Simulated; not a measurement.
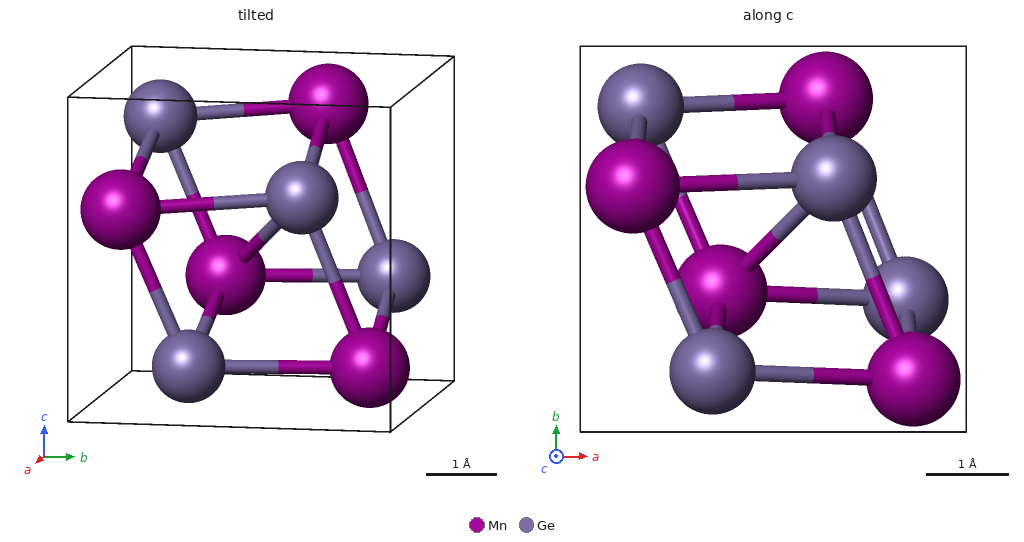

The figure gives a ball-and-stick picture of the atoms, viewed slightly off an axis and along the c axis. The lines enclose the conventional unit cell; boundary atoms appear with their images.

Lattice: a = 4.755 Å, b = 4.755 Å, c = 4.755 Å, α = 90.00°, β = 90.00°, γ = 90.00°.

Bonds shown: Ge–Mn up to 3.05 Å (cut-off distances).

**What composition does the cell have?**

MnGe. The cell holds 4 Mn, 4 Ge, counting shared atoms by their share.

**Space group?**

P2_13 (No. 198), with Mn on 4a and Ge on 4a.

**How do the bonded atoms link up through the crystal?**

The bonds build a three-dimensional framework.

Origin of the cell: a structure listed in the Materials Project. Earlier steps of the study may have refined or changed the cell and positions. It was set up as input for a calculation with the program.

The PBE phonon run behind this lasted 16 min of wall time on one thread of Intel Xeon at 2.7 GHz, with a peak memory of 1.9 GiB. The host was shared with other jobs. The program was a development build.
